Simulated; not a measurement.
# Single-point calculation of TiAl3

- system: TiAl3 (Pm-3m, 8 atoms in the cell)
- method: DFT, PBE, plane waves, PAW, spin-polarised

The structure derives from a Materials Project entry. Some settings of this run were made unusual or wrong on purpose. Figures and captions count atoms from 1; the log counts them from 0 in places.

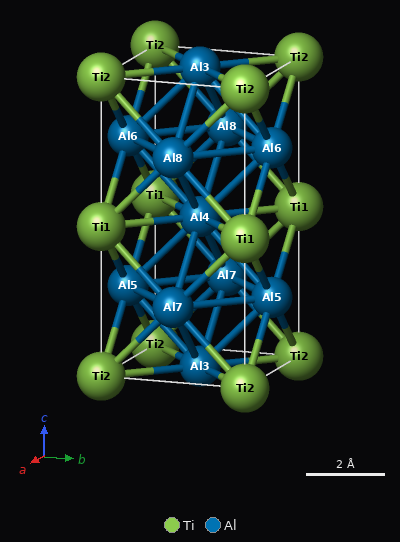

The structure as given in the input (ball-and-stick view of the cell of the calculation, seen slightly off an axis; atoms are numbered from 1 in the order of the input).

## The input
```yaml
crystal:
  lattice:
    - [3.9801574094, -0.0001020958, -0.0001547191]
    - [-0.0001020958, 3.980233789, 0.000140041]
    - [-0.0003094382, 0.000280082, 7.9604937959]
  atoms:
    - { symbol: Ti, position: [-6.0694e-06, 3.7789e-06, 0.4999915863] }
    - { symbol: Ti, position: [5.7167e-06, -1.5802e-06, 8.4001e-06] }
    - { symbol: Al, position: [0.5000069042, 0.4999984425, -3.4131e-06] }
    - { symbol: Al, position: [0.499997629, 0.4999997112, 0.5000025953] }
    - { symbol: Al, position: [0.4999952981, 4.0451e-06, 0.2499984414] }
    - { symbol: Al, position: [0.5000009676, -6.6795e-06, 0.7499993229] }
    - { symbol: Al, position: [-2.3808e-06, 0.5000060191, 0.2500013992] }
    - { symbol: Al, position: [1.9345e-06, 0.4999962628, 0.7500016677] }
basis:
  ecutwfc: 420
kpoints:
  mp_grid: { grid: [8, 8, 4] }
hamiltonian:
  xc: pbe
scf:
  occupations: { method: gaussian, width: 0.15 }
  max_iter: 60
output:
  forces: true
  eigenvalues: true
  stress: true
magnetization:
  spin_polarized: true
  initial_magnetization: 15
```

Run as:
```bash
dft run input.yaml --threads 2 --pin off --max-ram 5120MiB --backend cpu --events-out ev --progress --plain --runs-dir out
```

## What the program printed
```
Warning: the atoms were moved onto the symmetric positions of the space group found under crystal.symmetry.tolerance 1.0e-5 (fractional; no operation is sought that the atoms, as they stand in a round, miss by more than twice it, and no atom is moved by as much as it), and the run uses the moved positions. Before a round's move an operation carried an atom to 5.61e-5 Å from where it should land, the largest such distance. Atom 6 (counting from 0) moved farthest, by 2.81e-5 Å; the longest move in fractions of the cell, of whichever atom, is 0.67 of the tolerance, in 1 round. To run the atoms as typed, lower crystal.symmetry.tolerance until the operations that they miss are no longer found, or set crystal.symmetry.detect: false (a key that needs symmetry detection or time reversal refuses this as the deck is read). The positions used, in the order of the run's atom list: position: [-5.893050000011097e-6, 2.6795499999688237e-6, 0.4999915931]; position: [5.893050000012337e-6, -2.6795500000455683e-6, 8.406900000002328e-6]; position: [0.5000046376, 0.49999936564999997, -3.004200000020592e-6]; position: [0.4999953624, 0.50000063435, 0.5000030042]; position: [0.5, 2.695936464520987e-17, 0.25]; position: [0.5, -1.6921177187299158e-17, 0.75]; position: [3.1781099697454976e-17, 0.5, 0.25]; position: [2.9982848750434096e-17, 0.5, 0.75];
Warning: 2 symmetry operations that the atoms keep within the bar at which the run's group was sought (crystal.symmetry.tolerance 1.0e-5, or twice it) were not taken beside the 2 unitary ones that the detection took (of a slab, those that keep its plane). If the more symmetric cell is meant, write the vectors of crystal.lattice to more decimals, or, with the positions in fractional coordinates, give it by lengths and angles (which lays the cell in the standard orientation, to which the deck's other Cartesian keys then refer), with the lengths that are meant to be equal typed equal, the angles likewise, and each angle that the symmetry fixes typed at its exact value (of a frozen-density pass: in the run whose state it reads). The detection then takes those 2 too, where the atoms keep them as a group. The lattice (crystal.lattice as typed, or as saved on a frozen-density pass laid at its state's geometry) misses each of them by more than the tolerance, the farthest off changing a squared length by the fraction 4.0e-5. The run does not impose them: its cell is that one, or, where this deck is also told that its lattice was moved onto its group, that cell laid onto the operations that were taken. If the cell is strained on purpose, what lies past the tolerance is rightly left out.
Warning: where an SCF of this run starts from atoms to list the orders of its open shells, Al (sites 2, 3, 4, 5, 6, 7, from 0) starts with 1.00 μB on its 3p shell, in the place of the 1.88 μB that the deck gives it: its open shells can hold no more by Hund's first rule. To start from spheres of the given moment, type scf.initial_density.shell_occupations: []
Engine: dft, aarch64-unknown-linux-gnu
Pseudopotentials: kind: paw
Pseudopotential: Ti, paw, valence charge 12, recommended cutoff 420 eV (normal), Ti.paw
Pseudopotential: Al, paw, valence charge 3, recommended cutoff 420 eV (normal), Al.paw
Functional definition: PBE
  parameter kappa = 0.804
  parameter beta = 0.06672455060314922
  exchange = pbe_x(kappa = kappa, mu = beta*pi^2/3)
  correlation = pbe_c(beta = beta)
Crystal: 8 atoms, lattice volume = 126.110 Å³
Basis set: ecut = 420 eV, 2459 PW (Γ), exchange–correlation on 54×54×108 points (8 copies of the dense FFT grid, shifted against one another)
Bands: 37, of which v1, the nominal top of the filled ones, is band 21 counted from 1 (20 counted from 0)
Symmetry: 2 space group operations
Space group: P-1 (ITA 2), of the structure as read, at distance tolerance 5.0e-5 Å
Magnetic group: BNS 2.4 (UNI 4), of the structure as read, at distance tolerance 5.0e-5 Å
k-points: 132 of 256
Non-local potential: Ti, projectors of the file, l = 0: 3, l = 1: 2, l = 2: 3, l = 3: 1
Non-local potential: Al, projectors of the file, l = 0: 2, l = 1: 2, l = 2: 1
PAW form: soft (Blöchl's): semilocal exchange-correlation on the pseudo side does not see the compensation charge
PAW one-centre angular grid: Ti, 590 points (default); XC on 64 Gauss nodes
PAW one-centre angular grid: Al, 110 points (default); XC on 64 Gauss nodes
Initial density: superposition of atomic densities (chi_scale 0.1, normalization cell)
Starting moments: Σ|m| = 15 μB on 8 of 8 sites
Initial wavefunctions: pseudopotential atomic-orbital guess
Functional: x = pbe(κ = 0.804, μ = 0.2195149727645171), c = pbe(β = 0.06672455060314922)
SCF iter   1: F=—  HF=-8202.261605 eV  |F-HF|=—  |Δ(HF+E_count)|=         —  Δρ=4.52e-2 (↑4.52e-2 ↓2.26e-2)  dr2=3.82e0  dr2_m=1.04e0  M=15.000 μB ∫|m|=15.000 μB  β_m=0.30  ethr=3.10e-3  ⟨swp⟩=7.6  Hψ=48960  notcnv=0
Mixer restart at iter 1: flushing history
preconditioner: auto → Kerker (q_TF=auto, 2.271 Å⁻¹)  [metal: Δε(μ)=0.065 eV  Ē_g=8.850 eV  σ=0.150 eV  W_gap=0.23  n_scr=28 (ndim 8)  ℏωp=16.9 eV  f_vac=0.000  D(μ)=3.43/eV (n_scr^D=16)]
spin=Collinear: Kerker preconditioning applied to the charge; magnetization (m = ρ↑ − ρ↓) channel mixes plain (no charge-response kernel on spin).
SCF iter   2: F=—  HF=-8222.964422 eV  |F-HF|=—  |Δ(HF+E_count)|=         —  Δρ=7.16e-2 (↑7.16e-2 ↓5.00e-2)  dr2=1.77e0  dr2_m=3.99e0  M=2.056 μB ∫|m|=2.056 μB  β_m=0.30  ethr=3.10e-3  ⟨swp⟩=2.3  Hψ=16260  notcnv=0  defer=879
Mixer restart at iter 2: flushing history
SCF iter   3: F=—  HF=-8224.801513 eV  |F-HF|=—  |Δ(HF+E_count)|=    1.84e0  Δρ=4.88e-2 (↑4.88e-2 ↓3.88e-2)  dr2=6.94e-1  dr2_m=2.08e0  M=1.706 μB ∫|m|=1.706 μB  β_m=0.64  ethr=3.10e-3  ⟨swp⟩=2.3  Hψ=14738  notcnv=0  defer=465
SCF iter   4: F=—  HF=-8227.309284 eV  |F-HF|=—  |Δ(HF+E_count)|=    2.51e0  Δρ=9.19e-3 (↑8.54e-3 ↓9.19e-3)  dr2=5.90e-2  dr2_m=8.06e-2  M=0.443 μB ∫|m|=0.445 μB  β_m=0.76  ethr=1.65e-3  ⟨swp⟩=2.8  Hψ=17368  notcnv=0  defer=954
SCF iter   5: F=—  HF=-8227.320014 eV  |F-HF|=—  |Δ(HF+E_count)|=   1.07e-2  Δρ=1.09e-3 (↑1.09e-3 ↓1.09e-3)  dr2=2.41e-3  dr2_m=9.45e-4  M=0.026 μB ∫|m|=0.084 μB  β_m=0.88  ethr=1.41e-4  ⟨swp⟩=1.7  Hψ=13518  notcnv=0  defer=956
SCF iter   6: F=—  HF=-8227.327938 eV  |F-HF|=—  |Δ(HF+E_count)|=   7.92e-3  Δρ=7.99e-4 (↑7.99e-4 ↓3.43e-4)  dr2=2.52e-3  dr2_m=8.19e-5  M=0.005 μB ∫|m|=0.022 μB  β_m=0.94  ethr=5.75e-6  ⟨swp⟩=2.0  Hψ=13524  notcnv=0  defer=979
SCF iter   7: F=—  HF=-8227.328601 eV  |F-HF|=—  |Δ(HF+E_count)|=   6.63e-4  Δρ=3.75e-4 (↑3.75e-4 ↓2.63e-4)  dr2=5.31e-5  dr2_m=1.15e-4  M=0.009 μB ∫|m|=0.015 μB  β_m=0.97  ethr=5.75e-6  ⟨swp⟩=2.4  Hψ=13533  notcnv=0  defer=975
SCF iter   8: F=—  HF=-8227.328596 eV  |F-HF|=—  |Δ(HF+E_count)|=   4.25e-6  Δρ=5.02e-5 (↑4.73e-5 ↓5.02e-5)  dr2=1.23e-6  dr2_m=2.49e-6  M=0.001 μB ∫|m|=0.003 μB  β_m=0.99  ethr=1.27e-7  ⟨swp⟩=2.1  Hψ=14051  notcnv=0  defer=976
SCF iter   9: F=—  HF=-8227.328643 eV  |F-HF|=—  |Δ(HF+E_count)|=   4.72e-5  Δρ=2.38e-5 (↑1.16e-5 ↓2.38e-5)  dr2=3.12e-7  dr2_m=3.51e-7  M=0.001 μB ∫|m|=0.001 μB  β_m=0.99  ethr=2.94e-9  ⟨swp⟩=2.1  Hψ=14094  notcnv=0  defer=976
SCF iter  10: F=—  HF=-8227.328643 eV  |F-HF|=—  |Δ(HF+E_count)|=   7.44e-9  Δρ=4.74e-6 (↑4.74e-6 ↓1.38e-6)  dr2=3.12e-8  dr2_m=9.36e-9  M=0.000 μB ∫|m|=0.000 μB  β_m=1.00  ethr=7.43e-10  ⟨swp⟩=2.0  Hψ=14929  notcnv=0  defer=976
SCF iter  11: F=—  HF=-8227.328643 eV  |F-HF|=—  |Δ(HF+E_count)|=   1.46e-9  Δρ=2.80e-7 (↑2.39e-7 ↓2.80e-7)  dr2=3.32e-11  dr2_m=6.56e-11  M=0.000 μB ∫|m|=0.000 μB  β_m=1.00  ethr=7.42e-11  ⟨swp⟩=2.5  Hψ=14708  notcnv=0  defer=976
SCF iter  12: F=-8227.328643 eV  HF=-8227.328643 eV  |F-HF|=1.09e-11  |Δ(HF+E_count)|=  1.27e-11  Δρ=5.95e-8 (↑5.95e-8 ↓3.47e-8)  dr2=1.32e-11  dr2_m=5.40e-13  M=0.000 μB ∫|m|=0.000 μB  ethr=1.00e-12  ⟨swp⟩=7.1  Hψ=35667  notcnv=0
SCF 1 converged in 12 iterations: F = -8227.328643 eV  dr2 = 1.32e-11
  greatest PAW one-centre occupation: 0.999 electrons in one spin orbital (limit 2), on the Ti atom at site 1 (counted from 0), in its partial waves of l = 0
```

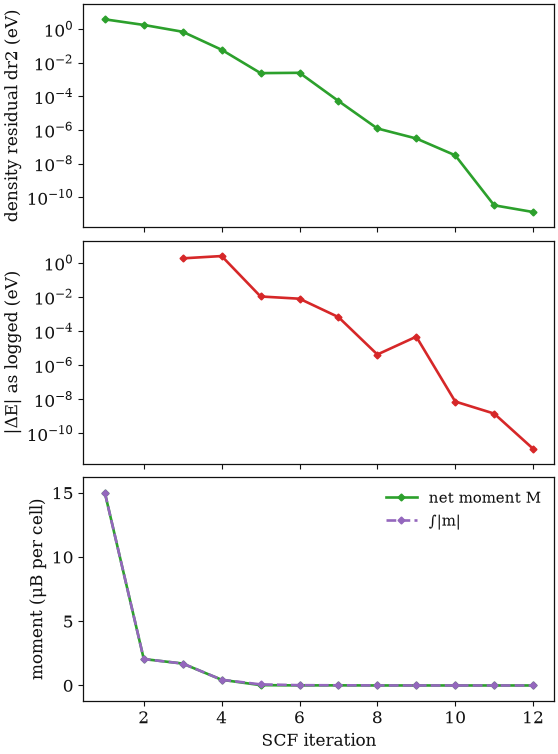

Convergence of the self-consistent field: density residual dr2, size of the energy change and magnetic moment against the SCF iteration. The residual falls almost steadily, with no more than small rises. The net moment goes from 15.0 to 0.0 μB per cell, and ∫|m| falls to zero.

```
WARN: the starting moments were not kept: the SCF closed with an absolute magnetisation of 2.9e-6 μB, where they sum to 15 μB in size (8 sites). That is at most 0.1 of that sum. Measured as dr2_m measures the in/out step, that magnetisation stands 1.0e-12 eV from none, at or under the dr2_threshold of 1.0e-7 eV: it is no larger than a step whose dr2_m would equal this threshold. The system may hold no moment; this SCF shows only that its start led to no more than that. To try another start: raise the starting moments (crystal.atoms[].spin, magnetization.per_species, magnetization.initial_magnetization, or on a non-collinear deck that types none of these the spinor_matrix: blocks that start its atoms; where the total moment is fixed, keep their sum and leave initial_magnetization as it is; typed ones take the place of any that the run laid by itself, positive ones on a crystal's lanthanoids without a Hubbard term where scf.initial_density.shell_occupations: [] is typed) or, if the notice of its spin-set hold's release reads "site moments contracting" or "site moments show no strong build", lengthen the hold (scf.mixing.spin_hold: { on: { confirm: 4 } }). Each may lead to a state that holds a moment. A second SCF, from the converged charge density, with the starting moments and any scf.initial_density.shell_occupations laid on it anew, would have followed, and was not run: the deck does not ask for one (magnetization.retry_lost_moments is false, the default). To let it run, set magnetization.retry_lost_moments: true and run the deck again, where that key's refused combinations let it; where memory then withholds it, that run's warning says so.
SCF converged after 12 iterations
Magnetization: 0.0000 μB (21.0000 up, 21.0000 down)
Absolute magnetization: 0.0000 μB (∫|ρ↑−ρ↓|, with the PAW one-centre terms)
Spin contamination: 0.0000 ħ² per cell (⟨S²⟩ above its minimum at these occupations)
Per-site moments (μB) at R_I (Å): [(9.267932657518311e-7, 1.1608800332274525), (9.267932657848804e-7, 1.1608800332274523), (-5.188650941927219e-9, 1.1609048023068245), (-5.1886509378299015e-9, 1.1609048023068242), (-7.433713032275069e-9, 1.1608800332274523), (-6.8167518169078325e-9, 1.1609155754773657), (-8.38307396153432e-9, 1.1608991844743162), (-7.30909879461437e-9, 1.1609048023068242)]
Free energy (F): -8227.328643 eV
Harris-Foulkes:  -8227.328643 eV  (|F-HF|=1.09e-11)
Internal energy: -8227.275434 eV  (E = F + TS)
E sigma→0 (E₀):  -8227.302039 eV
Entropy (-TS):   -0.053210 eV (-6.651 meV/atom)
Fermi energy:    10.233418 eV
--- Per-component energies (eV) ---
  E_band       = -301.603272
  E_kinetic    = 688.973192
  E_local      = -2386.440331  (includes V_loc(G=0)·N_el)
  E_nonlocal   = 80.856665
  E_hartree    = 1051.797976
  E_xc         = -436.250513
  E_vxc        = -421.534585  (∫ρ·V_xc dr)
  E_paw        = -4901.920481  (= ΣΔE_a)
  E_vpaw       = -367.054619  (= ΣTr[D̂ρ^β])
  E_aug_tail   = 0.000241  (compensation charges beyond the density's cutoff)
  E_ewald      = -2324.292182
  E_smearing   = -0.053210  (= −TS)
  E_closure    = 0.000000  (closes the sum)
  Σ components = -8227.328643   (vs F -8227.328643, Δ=0.00e0)
--- Forces (eV/Å), atoms counted from 1 ---
  atom   1  Ti     0.00013299    -0.00008076     0.00038785
  atom   2  Ti    -0.00013299     0.00008076    -0.00038785
  atom   3  Al    -0.00004914    -0.00001898     0.00009784
  atom   4  Al     0.00004914     0.00001898    -0.00009784
  atom   5  Al     0.00000000     0.00000000     0.00000000
  atom   6  Al     0.00000000     0.00000000     0.00000000
  atom   7  Al     0.00000000     0.00000000     0.00000000
  atom   8  Al     0.00000000     0.00000000     0.00000000
  max |Σ_I F_I| component: 0.00e0 eV/Å
--- Stress (GPa, compression-positive) ---
        0.007539       0.003983       0.006035
        0.003983       0.005088      -0.005460
        0.006035      -0.005460       0.004669
  P = ⅓ Tr σ = 0.0058 GPa (0.058 kbar)
--- Band table (eV; the first three rows and the last of 264) ---
  k-point 0 ↑: bands = ["-46.7328", "-46.7321", "-23.0552", "-23.0368", "-23.0367", "-23.0367", "-23.0355", "-23.0354", "-0.4645", "1.5122", "2.3221", "7.1894", "7.1896", "8.0191", "8.0193", "8.0970", "8.0975", "8.0977", "8.1141", "10.3974", "10.3975", "10.3975", "10.6360", "10.9666", "10.9669", "10.9867", "11.1872", "11.2749", "11.4837", "13.3163", "13.3169", "14.2078", "14.2079", "15.4230", "15.8637", "15.8640", "15.8657"]
  k-point 1 ↑: bands = ["-46.7327", "-46.7322", "-23.0525", "-23.0394", "-23.0366", "-23.0365", "-23.0357", "-23.0356", "-0.3148", "0.8361", "3.2391", "6.1587", "7.2913", "7.9278", "8.0350", "8.0352", "8.0907", "8.0911", "8.6470", "10.2221", "10.4304", "10.4337", "10.4338", "10.5989", "10.8130", "10.8132", "11.5856", "11.8639", "12.0959", "13.7184", "13.7190", "13.7305", "14.4471", "15.6138", "15.6144", "15.6846", "15.9104"]
  k-point 2 ↑: bands = ["-46.7324", "-46.7324", "-23.0460", "-23.0460", "-23.0361", "-23.0361", "-23.0361", "-23.0361", "0.1280", "0.1280", "4.6496", "4.6496", "7.5714", "7.5715", "8.0676", "8.0676", "8.0679", "8.0679", "9.3482", "9.3485", "10.5126", "10.5126", "10.5718", "10.5719", "10.5719", "10.5721", "12.3002", "12.3002", "12.7566", "12.7570", "14.6576", "14.6580", "14.6581", "14.6584", "15.4799", "15.4803", "15.9627"]
  k-point 131 ↓: bands = ["-46.7311", "-46.7311", "-23.0517", "-23.0517", "-23.0517", "-23.0517", "-23.0424", "-23.0424", "3.5929", "3.5929", "4.5112", "4.5112", "4.5118", "4.5118", "5.8626", "5.8627", "7.8818", "7.8820", "7.9322", "7.9324", "7.9325", "7.9328", "11.1304", "11.1304", "11.4104", "11.4105", "12.6290", "12.6295", "12.7461", "12.7463", "13.2281", "13.2285", "13.2286", "13.2290", "17.7040", "17.7040", "17.9801"]
```

## Outcome

| quantity | value |
| --- | --- |
| outcome | converged |
| space group (tolerance 0.01 Å) | Pm-3m (221) |
| electrons treated | 42 |
| free energy | −8227.3286 eV |
| Fermi energy | 10.233 eV |
| gap on the k-point mesh | none (metallic) |
| net moment of the cell | 0.00 μB |
| integrated absolute moment | 0.00 μB |
| pressure | 0.01 GPa |
| largest force (length of the vector) | under 0.001 eV/Å |
| hardware | 2 threads of Arm Neoverse V2, 24 GiB of memory available, shared host |
| wall time | 43 s (CPU time 84 s) |
| peak memory | 0.99 GiB |

## Notes

A setting was made wrong on purpose: a spin that needn't suit the system (`magnetization`). The run converged; whether the setting changed the result can't be told without a sound run beside it. Warnings of the run: near-symmetries of the structure were not used; starting moments were lost or changed; the structure was made exactly symmetric.
